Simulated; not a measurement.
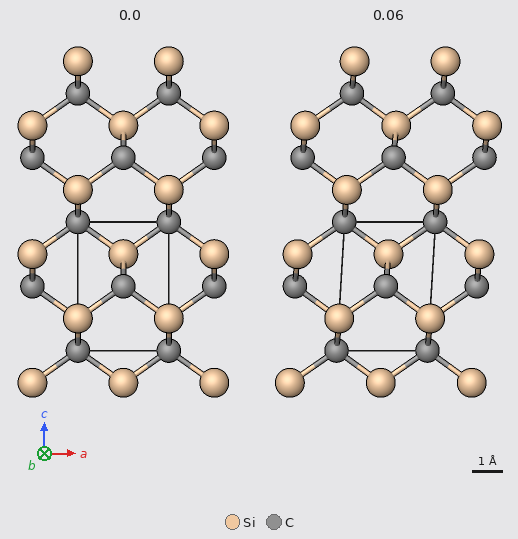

Solid SiC (set up in F-43m), under shear of c along a (cell held, atoms relaxed), with energies (extrapolated to zero smearing) counted from the relaxed crystal, which is the row at zero; the cubic crystal is set up in a tetragonal cell with a = a(cubic)/√2 and c = a(cubic). The picture shows the first and the last member. The picture is a ball-and-stick view of the cell of the calculation, repeated 1 × 1 × 2 with one cell outlined, seen along the b axis.

Computed with an electronic-structure code: DFT PBE, scalar-relativistic, plane waves, PAW. (plane-wave cutoff 420 eV; k-point mesh 10 × 10 × 6; occupations gaussian; smearing width 0.02 eV; no spin polarisation; atoms relaxed in a fixed cell; force threshold 0.008 eV/Å)

```
strain  energy (meV/atom)  a (Å)  c (Å)  band gap (eV)
   0.0               0.00  3.097  4.380           1.37
  0.01               0.80  3.097  4.380           1.32
  0.02                  ?      ?      ?              ?
  0.03               7.06  3.097  4.382           1.21
  0.04              12.54  3.097  4.383           1.14
  0.06              28.15  3.097  4.388           1.00
```

Q: One row is withheld. What does the calculation give there?

A: A parabola through three neighbouring rows (0.0, 0.01, 0.03) gives, with Lagrange weights, (−0.3333)(0.00) + (1.0000)(0.80) + (0.3333)(7.06) = 3.15 meV/atom. The calculation gives 3.14 meV/atom (a = 3.097 Å, c = 4.381 Å). The estimate is 0.01 meV/atom too high. For the gap a parabola through the rows 0.0, 0.01, 0.03 gives 1.27 eV, and the calculation 1.27 eV (semilocal gaps, lower than measured ones as a rule). From the first member to the last: C–Si 1.896 → 1.933 Å, C–Si 1.896 → 1.865 Å.

The whole series:

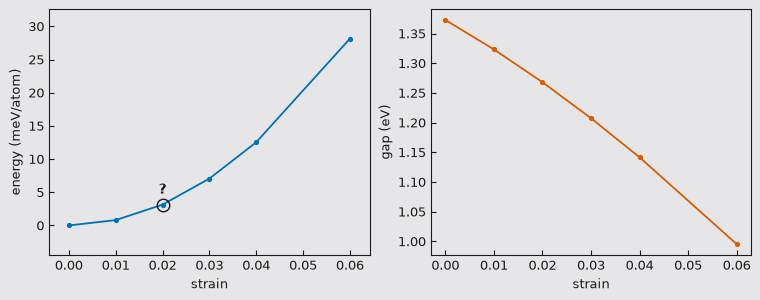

Wall times with 4 atoms in the input, where recorded: PBE single point, 1.4 s on one thread of AMD EPYC 9R45 (Zen 5); PBE relaxation (5 runs), 52 to 67 s each on one thread (processor not recorded). Launch command of the longest: `dft run input.yaml --threads 1 --pin off --max-ram 1331MiB --backend cpu --events-out ev --progress --plain --runs-dir out`. This isn't a like-for-like benchmark. Some hosts were shared, and the program was a development build.
